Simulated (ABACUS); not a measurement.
**MoS2: 7 runs along one coordinate**

System: MoS2 (3 atoms in the cell).
Method: Kohn-Sham DFT of a periodic cell, PBE, PseudoDojo NC SR 0.4.1 PBE standard, no spin polarisation (ABACUS 3.10.1).

The 7 runs differ only in the geometry, by an even scaling of the cell at fixed fractional positions. The structure derives from an entry of the Crystallography Open Database.

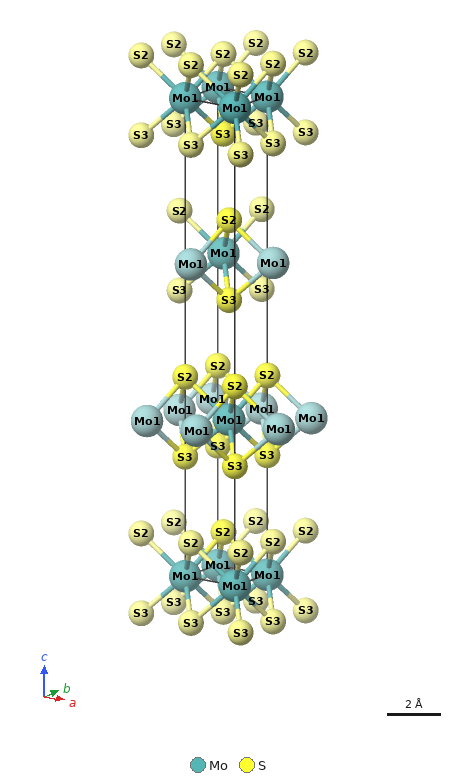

Figure 1. The structure of run 4 (ball-and-stick view of the cell 3 times as large as that of the calculation, set on its symmetry axes, seen slightly off an axis; neighbours outside the cell are drawn fainter; atoms are numbered from 1 in the order of the input).

### Input file of run 4
```
INPUT_PARAMETERS
suffix              MoS2
calculation         scf
basis_type          lcao
pseudo_dir          ./
orbital_dir         ./
symmetry            1
dft_functional      pbe
ecutwfc             100
pseudo_rcut         10
nspin               1
nbands              17
ks_solver           genelpa
smearing_method     fd
smearing_sigma      0.00367493
scf_thr             1e-07
scf_nmax            100
mixing_type         broyden
mixing_beta         0.7
cal_force           1
cal_stress          1
out_mul             1
```

### File STRU of run 4
```
ATOMIC_SPECIES
Mo 95.9500 Mo.upf
S 32.0600 S.upf

NUMERICAL_ORBITAL
Mo_confined-atom_7au_4s3p3d1f.orb
S_confined-atom_7au_3s3p2d1f.orb

LATTICE_CONSTANT
1.8897261246

LATTICE_VECTORS
1.5800000000 0.9122134253 6.1500000000
-1.5800000000 0.9122134253 6.1500000000
0.0000000000 -1.8244268506 6.1500000000

ATOMIC_POSITIONS
Direct

Mo
0.0
1
0.0000000000 0.0000000000 0.0000000000 1 1 1

S
0.0
2
0.4170000000 0.4170000000 0.4170000000 1 1 1
0.2500000000 0.2500000000 0.2500000000 1 1 1
```

### File KPT of run 4
```
K_POINTS
0
Gamma
10 10 10 0 0 0
```

Command:
```bash
OMP_NUM_THREADS=1 mpirun -np 4 abacus > log
```

Run 5 differs from it as follows:
```diff
-1.5800000000 0.9122134253 6.1500000000
--1.5800000000 0.9122134253 6.1500000000
-0.0000000000 -1.8244268506 6.1500000000
+1.5904638811 0.9182547499 6.1907296638
+-1.5904638811 0.9182547499 6.1907296638
+0.0000000000 -1.8365094997 6.1907296638
```

### Results, with one run withheld

| run | volume per atom (Å³) | free energy per atom, from the lowest run given (meV) | pressure (GPa) | gap on the mesh (eV) |
| --- | --- | --- | --- | --- |
| 1 | 16.664 | 88.25 | 17.59 | 0.90 |
| 2 | 17.019 | 54.18 | 13.27 | 0.92 |
| 3 | 17.373 | 29.18 | 9.39 | 0.94 |
| 4 | 17.728 | 12.34 | 5.89 | 0.95 |
| 5 | 18.083 | ? | ? | ? |
| 6 | 18.437 | 0.00 | −0.10 | 0.98 |
| 7 | 18.792 | 3.09 | −2.65 | 0.99 |

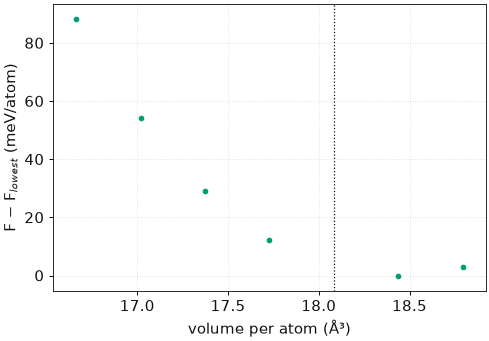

Figure 2. Free energy per atom of the runs given; the dotted line marks run 5.

Estimate the energy of run 5 from the others.

A cubic polynomial in V^(−2/3) (the Birch–Murnaghan form), fitted to the 6 runs given, misses them by at most 0.02 meV per atom. With x = V^(−2/3) − 0.14756 Å⁻², it reads F = 15.722 + 7503.7 x + 8.9942e+05 x² + 1.1695e+06 x³ (meV per atom). At run 5 it gives 2.85 meV per atom, and the run itself gives 2.86. The slope of the fit gives a pressure −dF/dV of 2.74 GPa there, and the run prints 2.74 GPa. The fit has its minimum at 18.424 Å³ per atom, where V d²F/dV² gives 141 GPa. Cell shape and fractional positions are held, so this is the stiffness under even scaling; the relaxed bulk modulus wasn't computed and can be far lower in a crystal of layers, chains or molecules like this one. The gap on the mesh goes, without turning, from 0.90 eV in run 1 to 0.99 eV in run 7; run 5 has 0.97 eV. These are gaps of this functional on this mesh, which can miss the band edges; they aren't the measured gap.

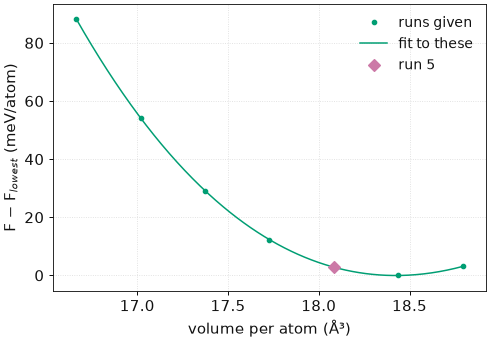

Figure 3. The fit and the withheld run.

### Some lines of the output (run 5)
```
[...]
 E_Fermi        0.8267793586         11.2489102661
 E_Fermi        0.8263616558         11.2432271278
 E_Fermi        0.8280209385         11.2658028263
 E_Fermi        0.8280161964         11.2657383070
 E_Fermi        0.8279998323         11.2655156621
 E_Fermi        0.8279813436         11.2652641102
 E_Fermi        0.8279843503         11.2653050189
 E_Fermi        0.8279850317         11.2653142905
 E_KS(sigma->0) -184.8881527800      -2515.5323705031
 E_Fermi        0.8279850462         11.2653144873
 final etot is -2515.532371 eV
 EFERMI = 11.265314487 eV
 TOTAL-PRESSURE: 27.372407 KBAR
 !FINAL_ETOT_IS -2515.5323710036054763 eV
```

Notes: Points of doubt noted for this run: home made orbitals.

Wall time of the runs with 3 atoms in the input: PBE single point, 57 s; PBE equation of state (6 runs), 55 to 61 s each. They ran on 4 MPI ranks of Intel Xeon at 2.8 GHz (Skylake/Cascade Lake). The times give a sense of scale, and aren't a controlled comparison. The hosts were shared with other jobs, which can slow a run.
